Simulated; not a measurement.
BaO: band-structure calculation

- system: BaO (4 atoms in the cell)
- method: DFT, r2SCAN, plane waves, PAW, no spin polarisation

The structure derives from a Materials Project entry. The geometry comes from this level: r2SCAN (a point of a series of strains). It belongs to a series of runs on one base structure; here: uniaxial_z strain -6.0%. Figures and captions count atoms from 1; the log counts them from 0 in places.

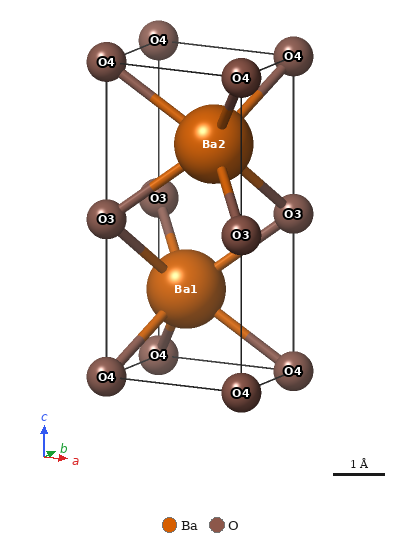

Fig. 1: The structure (ball-and-stick view of the cell of the calculation, seen slightly off an axis; atoms are numbered from 1 in the order of the input).

## Summary

```tsv
quantity	value
outcome	converged
space group (tolerance 0.01 Å)	P6₃/mmc (194)
electrons treated	32
free energy	−13071.6998 eV
Fermi energy	9.699 eV
gap on the k-point mesh	2.78 eV
pressure	5.49 GPa
largest force (length of the vector)	under 0.001 eV/Å
hardware	4 threads of Intel Xeon (Sapphire Rapids), 64 GiB of memory available, shared host
wall time	3.4 s (CPU time 12 s)
peak memory	0.67 GiB
```

## Input file
```yaml
crystal:
  lattice:
    - [3.7867567961, 0.0, 0.0]
    - [-1.8933783981, 3.2794275834, 0.0]
    - [0.0, 0.0, 6.2203889925]
  atoms:
    - { symbol: Ba, position: [0.3333333333, 0.6666666667, 0.25] }
    - { symbol: Ba, position: [0.6666666667, 0.3333333333, 0.75] }
    - { symbol: O, position: [0.0, 0.0, 0.5] }
    - { symbol: O, position: [0.0, 0.0, 0.0] }
kpoints:
  mp_grid: { grid: [12, 12, 4] }
  band_path:
    path:
      - [0.0, 0.0, 0.0]
      - [0.5, 0.0, 0.0]
      - [0.3333333333, 0.3333333333, 0.0]
      - [0.0, 0.0, 0.5]
      - [0.5, 0.0, 0.5]
      - [0.3333333333, 0.3333333333, 0.5]
      - [0.0, 0.5, 0.0]
    npoints: 1
hamiltonian:
  xc: r2scan
scf:
  occupations: { method: fixed }
  n_extra_bands: 5
output:
  forces: true
  stress: true
  eigenvalues: true
  write_density: true
  write_potential: true
  elf: true
  volumetric_format: npy
```

Launched with:
```bash
dft run input.yaml --threads 4 --pin off --max-ram 4608MiB --backend cpu --events-out ev --progress --plain --runs-dir out
```

## What the program printed
```
scf.n_extra_bands = 5 over 16 filled bands (N_el = 32.0): the run solves 21 bands
Engine: dft, x86_64-unknown-linux-gnu
Pseudopotentials: kind: paw
Pseudopotential: Ba, paw, valence charge 10, recommended cutoff 500 eV (meta_gga), Ba.paw
Pseudopotential: O, paw, valence charge 6, recommended cutoff 500 eV (meta_gga), O.paw
Functional definition: r2SCAN
  parameter k0 = 0.174
  parameter k1 = 0.065
  parameter a1 = 4.9479
  exchange = r2scan_x(k0 = k0, k1 = k1, a1 = a1)
  correlation = r2scan_c
Crystal: 4 atoms, lattice volume = 77.247 Å³
Basis set: ecut = 500 eV, 1967 PW (Γ), exchange–correlation on 120×120×192 points (64 copies of the dense FFT grid, shifted against one another)
Bands: 21, of which v1, the nominal top of the filled ones, is band 16 counted from 1 (15 counted from 0)
Symmetry: 24 space group operations
Space group: P63/mmc (ITA 194), of the structure as read, at distance tolerance 4.3e-5 Å
k-points: 57 of 576
Non-local potential: Ba, projectors of the file, l = 0: 3, l = 1: 2, l = 2: 2, l = 3: 2
Non-local potential: O, projectors of the file, l = 0: 2, l = 1: 2, l = 2: 1
PAW form: soft (Blöchl's): semilocal exchange-correlation on the pseudo side does not see the compensation charge
PAW frozen core: Ba, regenerated for the run's functional (the file was generated under x = pbe(κ = 0.804, μ = 0.2195149727645171), c = pbe(β = 0.06672455060314922))
PAW frozen core: O, regenerated for the run's functional (the file was generated under x = pbe(κ = 0.804, μ = 0.2195149727645171), c = pbe(β = 0.06672455060314922))
PAW one-centre angular grid: Ba, 302 points (default); XC on 160 Gauss nodes
PAW one-centre angular grid: O, 302 points (default); XC on 160 Gauss nodes
Initial density: superposition of atomic densities (neutral atoms: chi_scale 0, normalization atom), corrected by the library's trained network
Initial wavefunctions: pseudopotential atomic-orbital guess
Functional: x = r2scan, c = r2scan; τ floored in thin density (d = 2e-4 eV/Å³)
SCF iter   1: F=—  HF=-13071.505987 eV  |F-HF|=—  |Δ(HF+E_count)|=         —  Δρ=1.25e-2  dr2=1.70e-1  dr2_τ=1.26e-1  ethr=1.77e-3  ⟨swp⟩=4.8  Hψ=5681  notcnv=0  defer=159
preconditioner: auto → Resta (q_TF=auto, 2.356 Å⁻¹)  ε∞=3.7  [insulator: Δε(μ)=3.103 eV  Ē_g=13.495 eV  n_scr=22 (ndim 8)  ℏωp=22.4 eV  f_vac=0.000  ε∞_Penn≈3.7]
SCF iter   2: F=—  HF=-13071.702187 eV  |F-HF|=—  |Δ(HF+E_count)|=   1.96e-1  Δρ=6.29e-3  dr2=1.24e-2  dr2_τ=6.90e-3  ethr=5.32e-4  ⟨swp⟩=2.6  Hψ=2629  notcnv=0  defer=160
SCF iter   3: F=—  HF=-13071.700607 eV  |F-HF|=—  |Δ(HF+E_count)|=   1.58e-3  Δρ=2.47e-3  dr2=3.81e-3  dr2_τ=2.95e-4  ethr=3.87e-5  ⟨swp⟩=2.0  Hψ=2028  notcnv=0  defer=171
SCF iter   4: F=—  HF=-13071.699841 eV  |F-HF|=—  |Δ(HF+E_count)|=   7.66e-4  Δρ=8.46e-4  dr2=2.87e-4  dr2_τ=3.65e-5  ethr=1.19e-5  ⟨swp⟩=2.7  Hψ=1965  notcnv=0  defer=171
SCF iter   5: F=—  HF=-13071.699812 eV  |F-HF|=—  |Δ(HF+E_count)|=   2.92e-5  Δρ=1.39e-4  dr2=1.06e-5  dr2_τ=7.84e-7  ethr=8.98e-7  ⟨swp⟩=2.3  Hψ=1937  notcnv=0  defer=171
SCF iter   6: F=—  HF=-13071.699813 eV  |F-HF|=—  |Δ(HF+E_count)|=   1.36e-6  Δρ=9.16e-6  dr2=7.52e-8  dr2_τ=2.53e-9  ethr=3.13e-10  ⟨swp⟩=13.8  Hψ=12527  notcnv=0
SCF iter   7: F=-13071.699813 eV  HF=-13071.699813 eV  |F-HF|=8.11e-10  |Δ(HF+E_count)|=   3.66e-8  Δρ=1.38e-6  dr2=1.63e-9  dr2_τ=5.99e-11  ethr=2.35e-10  ⟨swp⟩=6.1  Hψ=7804  notcnv=0
SCF 1 converged in 7 iterations: F = -13071.699813 eV  dr2 = 1.63e-9
  greatest PAW one-centre occupation: 0.950 electrons in one spin orbital (limit 2), on the Ba atom at site 1 (counted from 0), in its partial waves of l = 0
NSCF: frozen V_eff on 7 k-points
SCF converged after 7 iterations
Free energy (F): -13071.699813 eV
Harris-Foulkes:  -13071.699813 eV  (|F-HF|=8.11e-10)
Internal energy: -13071.699813 eV  (E = F + TS)
E sigma→0 (E₀):  -13071.699813 eV
Fermi energy:    9.699236 eV
--- Per-component energies (eV) ---
  E_band       = -8.119024
  E_kinetic    = 697.700742
  E_local      = -1053.539831  (includes V_loc(G=0)·N_el)
  E_nonlocal   = 207.176531
  E_hartree    = 385.387843
  E_xc         = -466.847670
  E_vxc        = -514.929208  (∫ρ·V_xc dr)
  E_paw        = -10822.761567  (= ΣΔE_a)
  E_vpaw       = -143.747206  (= ΣTr[D̂ρ^β])
  E_aug_tail   = 0.002065  (compensation charges beyond the density's cutoff)
  E_vtau       = 28.442212  (kinetic-family band-sum trace: ∫τ·v_τ [+ j·A + Jᵃ·Aᵃ] dr)
  E_ewald      = -2018.894875
  E_core_change = 0.076950  (= ΣΔE_core)
  E_smearing   = -0.000000  (= −TS)
  E_closure    = 0.000000  (closes the sum)
  Σ components = -13071.699813   (vs F -13071.699813, Δ=0.00e0)
--- Forces (eV/Å), atoms counted from 1 ---
  atom   1  Ba     0.00000000     0.00000000     0.00000000
  atom   2  Ba    -0.00000000    -0.00000000     0.00000000
  atom   3  O      0.00000000     0.00000000     0.00000000
  atom   4  O      0.00000000     0.00000000     0.00000000
  max |Σ_I F_I| component: 2.63e-31 eV/Å
--- Stress (GPa, compression-positive) ---
        2.800962       0.000000       0.000000
        0.000000       2.800962       0.000000
        0.000000       0.000000      10.882752
  P = ⅓ Tr σ = 5.4949 GPa (54.949 kbar)
--- Band table (eV; the first three rows and the last of 57) ---
  k-point 0: bands = ["-16.9459", "-16.5408", "-7.4084", "-6.5374", "-1.0314", "-0.9500", "-0.9500", "-0.8156", "-0.8156", "-0.8034", "7.2949", "8.3391", "8.3391", "8.4040", "8.4040", "9.6992", "13.6250", "13.7085", "14.7806", "15.4715", "15.4715"]
  k-point 1: bands = ["-16.8904", "-16.6043", "-7.2718", "-6.6550", "-1.0227", "-0.9298", "-0.9298", "-0.8646", "-0.8347", "-0.8347", "7.5719", "8.3241", "8.3241", "8.3704", "8.3704", "9.2256", "13.8917", "14.1538", "14.9202", "15.7718", "15.7718"]
  k-point 2: bands = ["-16.7513", "-16.7513", "-6.9539", "-6.9539", "-0.9697", "-0.9697", "-0.8817", "-0.8817", "-0.8817", "-0.8817", "8.3129", "8.3129", "8.3234", "8.3234", "8.3234", "8.3234", "14.2955", "14.2955", "16.2298", "16.2298", "16.4869"]
  k-point 56: bands = ["-16.4490", "-16.4490", "-7.1482", "-7.1482", "-2.4686", "-2.4686", "-1.2257", "-1.2257", "-1.0501", "-1.0501", "7.5650", "7.5650", "8.7378", "8.7378", "9.6367", "9.6367", "14.7876", "14.7876", "15.3201", "15.3201", "17.8540"]
```

## File bands.tsv
```
# k_distance	band_0	band_1	band_2	band_3	band_4	band_5	band_6	band_7	band_8	band_9	band_10	band_11	band_12	band_13	band_14	band_15	band_16	band_17	band_18	band_19	band_20
# fermi_ev = 9.699236
# lock_threshold_ev = 1e-6
# [0, 0, 0] at k_distance = 0.000000
# [0.5, 0, 0] at k_distance = 0.957970
# [0.3333333333, 0.3333333333, 0] at k_distance = 1.511054
# [0, 0, 0.5] at k_distance = 2.727064
# [0.5, 0, 0.5] at k_distance = 3.685034
# [0.3333333333, 0.3333333333, 0.5] at k_distance = 4.238118
# [0, 0.5, 0] at k_distance = 4.987101
# levels_relative_to = fermi_ev
# free_energy_ev = -13071.699813
# largest_residual_norms_ev = 1.069e-3 1.490e-3 2.121e-3 2.579e-3 1.434e-3 1.353e-3 1.192e-3 1.365e-3 1.159e-3 1.208e-3 1.158e-3 1.472e-3 1.410e-3 2.734e-3 1.588e-3 1.867e-3 1.785e-3 1.811e-3 1.444e-3 1.352e-3 2.174e-3
0.000000	-26.645159	-26.240013	-17.107685	-16.236594	-10.730653	-10.649246	-10.649246	-10.514826	-10.514826	-10.502602	-2.404341	-1.360137	-1.360137	-1.295256	-1.295256	0.000000	3.925787	4.009294	5.081346	5.772248	5.772248
0.957970	-26.232202	-26.133726	-17.123649	-16.495979	-12.117035	-11.706065	-11.289052	-10.917050	-10.660117	-10.649830	-2.265673	-1.845982	-1.076040	-0.672870	-0.386116	-0.015258	2.783070	5.425170	5.582804	7.872488	8.250593
1.511054	-26.148754	-26.148754	-17.201921	-16.414787	-11.754231	-11.754231	-11.547375	-11.286707	-11.286707	-10.405627	-1.162795	-1.162795	-1.056098	-0.850496	-0.850496	-0.629512	4.331977	4.331977	6.475495	7.253331	7.253331
2.727064	-26.450555	-26.450555	-16.653153	-16.653153	-10.668926	-10.668926	-10.580947	-10.580947	-10.580947	-10.580947	-1.386360	-1.386360	-1.375864	-1.375864	-1.375864	-1.375864	4.596294	4.596294	6.530597	6.530597	6.787683
3.685034	-26.182685	-26.182685	-16.856183	-16.856183	-11.654056	-11.654056	-10.993448	-10.993448	-10.983670	-10.983670	-1.198158	-1.198158	-1.119355	-1.119355	-1.092710	-1.092710	4.254159	4.254159	5.929665	5.929665	8.674266
4.238118	-26.148192	-26.148192	-16.847484	-16.847484	-12.167878	-12.167878	-10.924916	-10.924916	-10.749320	-10.749320	-2.134191	-2.134191	-0.961390	-0.961390	-0.062577	-0.062577	5.088347	5.088347	5.620849	5.620849	8.154738
4.987101	-26.232202	-26.133726	-17.123649	-16.495979	-12.117035	-11.706065	-11.289052	-10.917050	-10.660117	-10.649830	-2.265673	-1.845982	-1.076040	-0.672870	-0.386116	-0.015258	2.783070	5.425170	5.582804	7.872488	8.250593
```

## File rho_z.tsv
```
# z_ang	rho[e/angstrom^3]
# format = dft-planar-average/11
# lattice	3.786756796	0.000000000	0.000000000
# lattice	-1.893378398	3.279427583	0.000000000
# lattice	0.000000000	0.000000000	6.220388993
# sites	4
# site	56	-0.000000000	2.186285056	1.555097248
# site	56	1.893378398	1.093142528	4.665291744
# site	8	0.000000000	0.000000000	3.110194496
# site	8	0.000000000	0.000000000	0.000000000
0.000000	6.079201e-1
0.129591	5.808399e-1
0.259183	5.081376e-1
0.388774	4.176098e-1
0.518366	3.471220e-1
0.647957	3.196347e-1
0.777549	3.297166e-1
0.907140	3.577669e-1
1.036731	3.853404e-1
1.166323	4.017776e-1
1.295914	4.074383e-1
1.425506	4.078967e-1
1.555097	4.076210e-1
1.684689	4.078967e-1
1.814280	4.074383e-1
1.943872	4.017776e-1
2.073463	3.853404e-1
2.203054	3.577669e-1
2.332646	3.297166e-1
2.462237	3.196347e-1
2.591829	3.471220e-1
2.721420	4.176098e-1
2.851012	5.081376e-1
2.980603	5.808399e-1
3.110194	6.079201e-1
3.239786	5.808399e-1
3.369377	5.081376e-1
3.498969	4.176098e-1
3.628560	3.471220e-1
3.758152	3.196347e-1
3.887743	3.297166e-1
4.017335	3.577669e-1
4.146926	3.853404e-1
4.276517	4.017776e-1
4.406109	4.074383e-1
4.535700	4.078967e-1
4.665292	4.076210e-1
4.794883	4.078967e-1
4.924475	4.074383e-1
5.054066	4.017776e-1
5.183657	3.853404e-1
5.313249	3.577669e-1
5.442840	3.297166e-1
5.572432	3.196347e-1
5.702023	3.471220e-1
5.831615	4.176098e-1
5.961206	5.081376e-1
6.090798	5.808399e-1
```

## File v_z.tsv
```
# z_ang	v_es[eV]	v_tot[eV]
# format = dft-planar-average/11
# xc	r2scan
# density_cutoff_ev	2000
# datasets	Ba=:simpson_from_first_knot:soft:shift=0	O=:simpson_from_first_knot:soft:shift=0
# lattice	3.786756796	0.000000000	0.000000000
# lattice	-1.893378398	3.279427583	0.000000000
# lattice	0.000000000	0.000000000	6.220388993
# sites	4
# site	56	-0.000000000	2.186285056	1.555097248
# site	56	1.893378398	1.093142528	4.665291744
# site	8	0.000000000	0.000000000	3.110194496
# site	8	0.000000000	0.000000000	0.000000000
0.000000	7.949511e0	-2.463465e0
0.129591	8.086448e0	-2.279329e0
0.259183	8.414516e0	-1.910094e0
0.388774	8.689671e0	-1.629315e0
0.518366	8.657308e0	-1.670384e0
0.647957	8.120875e0	-2.234355e0
0.777549	6.759471e0	-3.720780e0
0.907140	4.978499e0	-5.726987e0
1.036731	3.310100e0	-7.640769e0
1.166323	1.862661e0	-9.299685e0
1.295914	7.622843e-1	-1.068404e1
1.425506	6.421563e-2	-1.156825e1
1.555097	-1.692808e-1	-1.177740e1
1.684689	6.421563e-2	-1.156825e1
1.814280	7.622843e-1	-1.068404e1
1.943872	1.862661e0	-9.299685e0
2.073463	3.310100e0	-7.640769e0
2.203054	4.978499e0	-5.726987e0
2.332646	6.759471e0	-3.720780e0
2.462237	8.120875e0	-2.234355e0
2.591829	8.657308e0	-1.670384e0
2.721420	8.689671e0	-1.629315e0
2.851012	8.414516e0	-1.910094e0
2.980603	8.086448e0	-2.279329e0
3.110194	7.949511e0	-2.463465e0
3.239786	8.086448e0	-2.279329e0
3.369377	8.414516e0	-1.910094e0
3.498969	8.689671e0	-1.629315e0
3.628560	8.657308e0	-1.670384e0
3.758152	8.120875e0	-2.234355e0
3.887743	6.759471e0	-3.720780e0
4.017335	4.978499e0	-5.726987e0
4.146926	3.310100e0	-7.640769e0
4.276517	1.862661e0	-9.299685e0
4.406109	7.622843e-1	-1.068404e1
4.535700	6.421563e-2	-1.156825e1
4.665292	-1.692808e-1	-1.177740e1
4.794883	6.421563e-2	-1.156825e1
4.924475	7.622843e-1	-1.068404e1
5.054066	1.862661e0	-9.299685e0
5.183657	3.310100e0	-7.640769e0
5.313249	4.978499e0	-5.726987e0
5.442840	6.759471e0	-3.720780e0
5.572432	8.120875e0	-2.234355e0
5.702023	8.657308e0	-1.670384e0
5.831615	8.689671e0	-1.629315e0
5.961206	8.414516e0	-1.910094e0
6.090798	8.086448e0	-2.279329e0
```

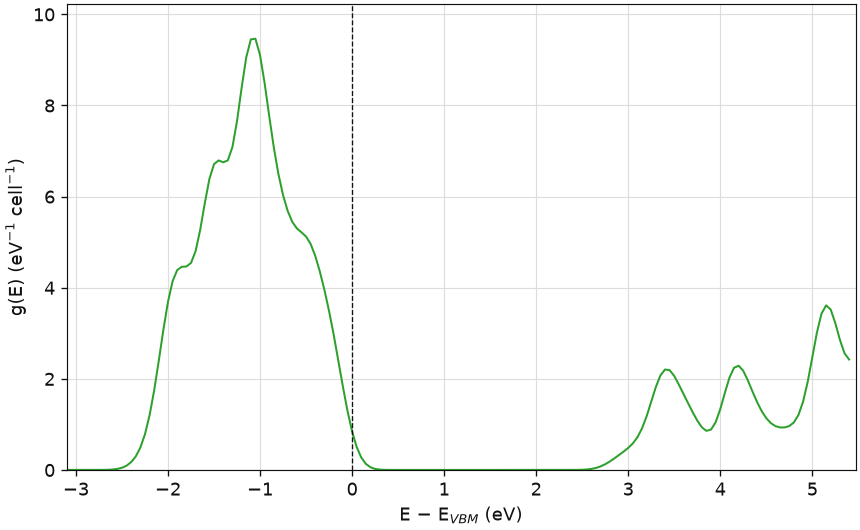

Fig. 2: Density of states (the curve is built from the levels of the k mesh with Gaussians 0.3 eV wide, which also blur the band edges), with energies from the valence-band top. There is a gap of 2.78 eV on the k-point mesh. Small ripples come from the finite k-point mesh.

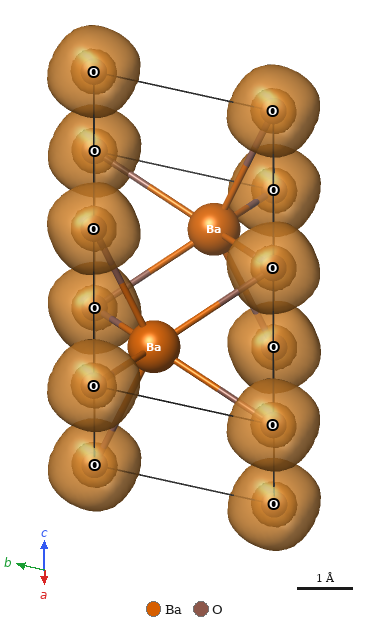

Fig. 3: Isosurface of the electron localisation function at 0.75 (orange), seen at an oblique angle. Core shells and regions of very low density are left out. Sticks mark near contacts. The outline is the cell set on symmetry axes. Along the contacts the grid gives the following. Ba–O (2.68 Å): the ELF is about 0.15 at the midpoint, which marks ionic bonding with no shared pair. In a PAW calculation such maps are meaningful between the atoms, not at the nuclei.

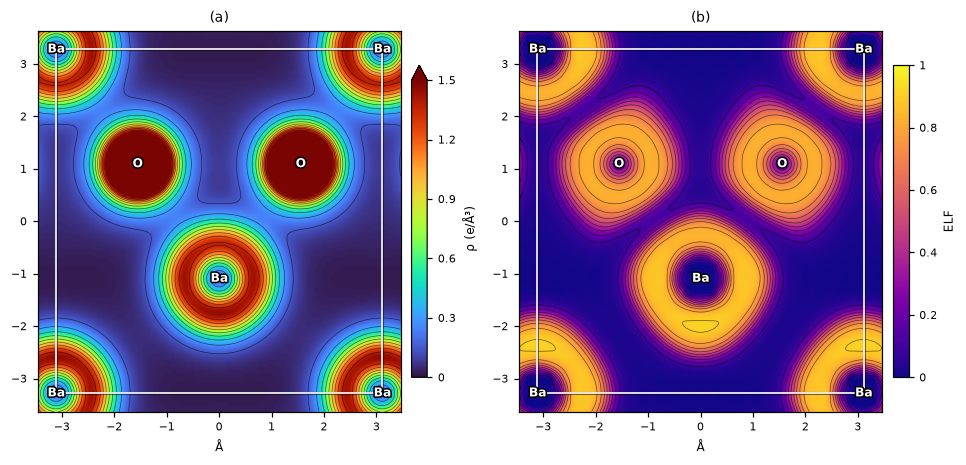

Fig. 4: (a) valence charge density (pseudo); (b) ELF on the (110) plane of the conventional cell. Atoms in the plane: Ba and O. Ba–O (2.68 Å): the density is about 0.27 e/Å³ at the midpoint; the ELF is about 0.15 at the midpoint, which marks a closed-shell, largely ionic contact. Away from the nuclei the density in this plane falls to 0.02 e/Å³ at its lowest. The strong features right at Ba lie inside the PAW spheres (semicore, d or f shells) and say nothing about bonding.
